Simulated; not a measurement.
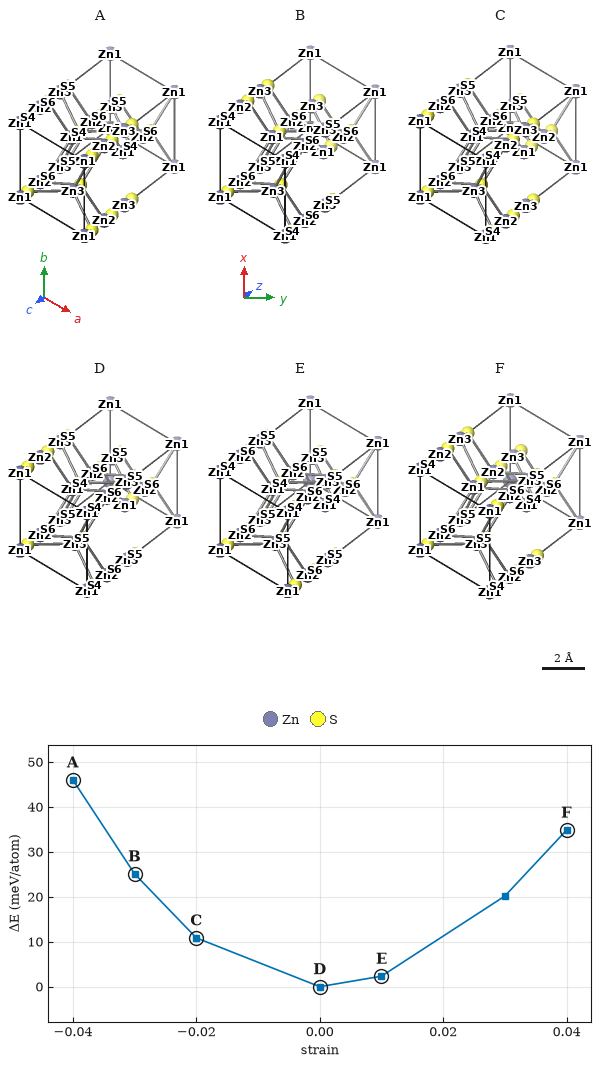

A scan of a crystal of ZnS (R3m): the cell is strained equally along x and y, with the atoms kept at their fractional coordinates. x, y and z are the Cartesian axes of the input. The lettered frames are marked on the plot. The picture is a ball-and-stick view of the conventional cell (3 times the calculation's cell), seen along the c axis, with a slight tilt. Lengths and directions refer to the drawn axes.

All numbers below come from DFT r2SCAN, scalar-relativistic, plane waves, PAW. (plane-wave cutoff 500 eV; k-point mesh 6 × 6 × 6; occupations gaussian; smearing width 0.05 eV; no spin polarisation). Energies (free energies at the smearing named) are counted from the relaxed crystal.

### What does the scan show?

The lowest computed point lies at the strain 0.00 (0.0 meV/atom). The curvature at zero strain, (1/V) d²E/dε², is about 410 GPa; it is C₁₁ + C₂₂ + 2C₁₂ with clamped ions. The distortion keeps the space group R3m. At the strain −0.04 the cell of the drawing goes a 3.807 → 3.655 Å, b 3.807 → 3.655 Å.

Cost: 7 of the runs behind this (r2SCAN single point; inputs of 6 atoms) took 30 to 55 s of wall time each (median 36 s), on one thread of Arm Neoverse V1. Launch command: `dft run input.yaml --threads 1 --pin off --max-ram 2560MiB --backend cpu --events-out ev --progress --plain --runs-dir out`. The hosts were shared, and the program was a development build.
